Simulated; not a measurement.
Fe

```
Fe
1.0
     1.75700    1.75700    0.00000
    -1.75700    0.00000   -1.75700
    -7.02800    7.02800    7.02800
Fe
6
Direct
  0.00000 0.00000 0.00000
  0.66667 0.33333 0.33333
  0.33333 0.66667 0.66667
  0.33333 0.66667 0.16667
  0.00000 0.00000 0.50000
  0.66667 0.33333 0.83333
```

Space group Fm-3m (the run itself found R-3m); computed pressure about 10 GPa in this cell; spin-polarised.

All numbers below come from DFT, r2SCAN, PAW, plane waves, scalar-relativistic.

Core electrons are frozen (PAW), and the valence fields are smoothed inside the atomic spheres.

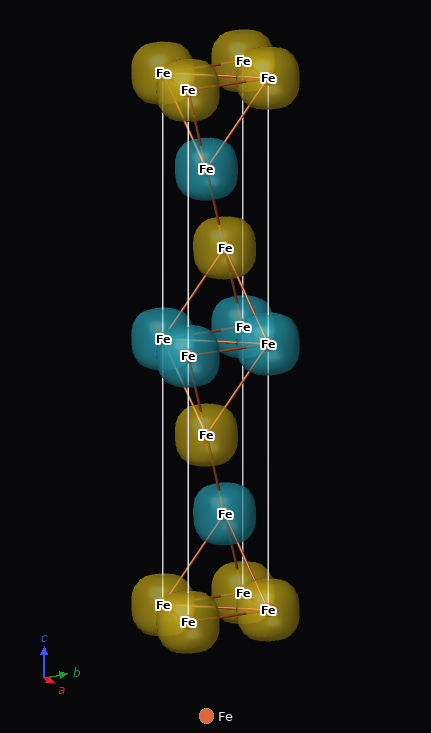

Figure 1. Isosurfaces of the spin density (up minus down) at +0.3 (yellow) and −0.3 e/Å³ (cyan), seen slightly off an axis. Sticks mark near contacts.

Where is the spin, and how is it ordered?

The largest spin moments sit on Fe: +2.4 μB (×3) and −2.4 μB (×3) in one cell of 6 atoms: antiferromagnetic in this solution, which needn't be the ground state, with some nearest magnetic neighbours parallel and some opposed. The cell of the calculation (2 atoms) carries 0.0 μB of net spin moment.

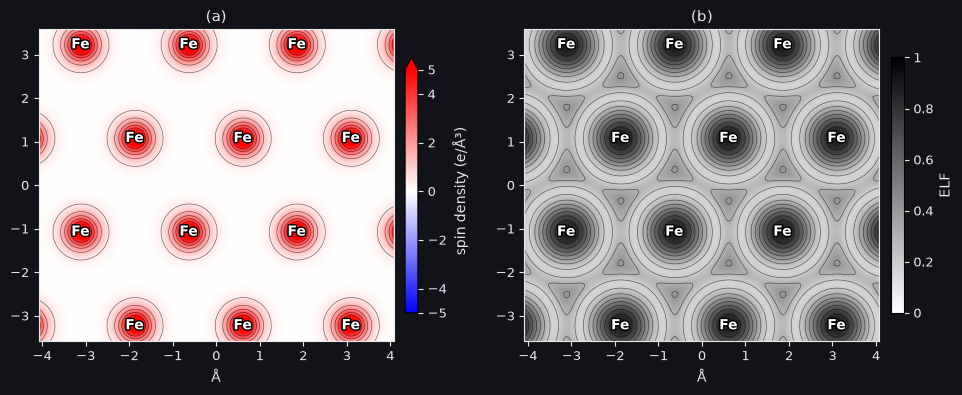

Figure 2. (a) spin density; (b) electron localisation function on the (001) plane of the cell of the magnetic structure.

What do the fields say about this system?

The section cuts through Fe sites. Fe–Fe (2.48 Å): the ELF is about 0.25 at the midpoint; no shared electron pair shows on this line. The features right at Fe lie inside the PAW spheres, where the map follows smoothed inner orbitals and isn't to be read closely.

Metal or insulator at this level of theory?

It is metallic or semimetallic at this level of theory: no gap opens.

The run behind this (2 atoms in its input) needed 11 s of wall time on 2 threads (processor not recorded). Launch command: `dft run input.yaml --threads 2 --pin off --max-ram 5120MiB --backend cpu --events-out ev --progress --plain --runs-dir out`. The program was a development build.
